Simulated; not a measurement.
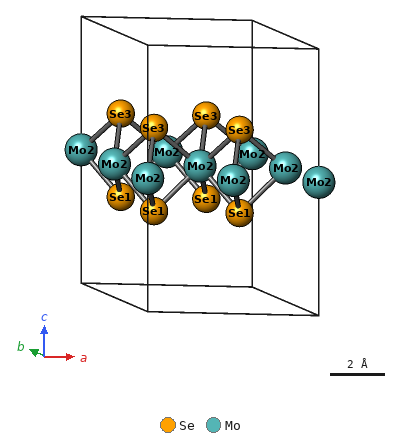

Fig. 1: The structure as given in the input (ball-and-stick view of the 2 × 2 repeat of the cell, with the vacuum cut short, seen slightly off an axis; atoms are numbered from 1 in the order of the input). An atom can appear more than once, as a periodic image. Near neighbours in the periodic cell (some may lie outside the picture): Se has 3 Mo at 2.45 Å; Mo has 6 Se at 2.45 Å.

**Single-point calculation, with input and output: MoSe2**

- system: MoSe2 (slab, 3 atoms in the cell)
- method: DFT, lda+u, dispersion d3bj, plane waves, PAW, PAW set soft_1

The structure derives from an entry of the Crystallography Open Database.

The input
```yaml
crystal:
  lattice:
    - [3.238, 0.0, 0.0]
    - [-1.619, 2.8041902575, 0.0]
    - [0.0, 0.0, 32.6832869434]
  atoms:
    - { symbol: Se, position: [0.3333333333, 0.6666666667, 0.4514010548] }
    - { symbol: Mo, position: [0.0, 0.0, 0.4999876968] }
    - { symbol: Se, position: [0.3333333333, 0.6666666667, 0.5485761035] }
  periodic: [true, true, false]
basis:
  ecutwfc: 420
kpoints:
  mp_grid: { grid: [9, 9, 1] }
hamiltonian:
  xc: lda+u
  pseudopotentials: { kind: paw, paw: { folder: soft_1 } }
  dispersion: d3bj
scf:
  occupations: { method: gaussian, width: 0.02 }
  max_iter: 75
output:
  forces: true
  eigenvalues: true
  stress: true
```

Command:
```bash
dft run input.yaml --threads 2 --pin off --max-ram 6144MiB --backend cpu --events-out ev --progress --plain --runs-dir out
```

Output
```
Error: YAML parse error: error: line 16 column 7: hamiltonian.xc: unknown variant `lda+u`, expected one of `lda`, `lda-pw`, `pw92`, `pbe`, `pbesol`, `rpbe`, `revpbe`, `blyp`, `pbe0`, `revpbe0`, `b3lyp`, `b3lyp5`, `hse06`, `wpbeh`, `hiss`, `lc_wpbe`, `cam_b3lyp`, `hf`, `r2scan`, `r2scanh`, `r2scan0`, `r2scan50`
  --> <input>:16:7
   |
14 |   mp_grid: { grid: [9, 9, 1] }
15 | hamiltonian:
16 |   xc: lda+u
   |       ^ hamiltonian.xc: unknown variant `lda+u`, expected one of `lda`, `lda-pw`, `pw92`, `pbe`, `pbesol`, `rpbe`, `revpbe`, `blyp`, `pbe0`, `revpbe0`, `b3lyp`, `b3lyp5`, `hse06`, `wpbeh`, `hiss`, `lc_wpbe`, `cam_b3lyp`, `hf`, `r2scan`, `r2scanh`, `r2scan0`, `r2scan50`
17 |   pseudopotentials: { kind: paw, paw: { folder: soft_1 } }
18 |   dispersion: d3bj
   |
```

What the run reported

```json
{"quantity": "outcome", "value": "refused by the program"}
{"quantity": "hardware", "value": "2 threads of Arm Neoverse N1, 98 GiB of memory available, shared host"}
```

What went wrong

The input was spoiled on purpose: an unknown functional (`hamiltonian.xc`). The program refused the input: “YAML parse error: error: line 16 column 7: hamiltonian.xc: unknown variant `lda+u`, expected one of `lda`, `lda-pw`, `pw92`, `pbe`, `pbesol`, `rpbe`, `revpbe`, `blyp`, `pbe0`, `revpbe0`, `b3lyp`, `b3lyp5`, `hse06`, `wpbeh`, `hiss`, `lc_wpbe`, `cam_b3lyp`, `hf`, `r2scan`, `r2scanh`, `r2scan0`, `r2scan50` --> …”

The run behind this (3 atoms in its input) lasted 0.04 s of wall time on 2 threads of Arm Neoverse N1. The machine was shared, so the time is rough. The program was a development build.
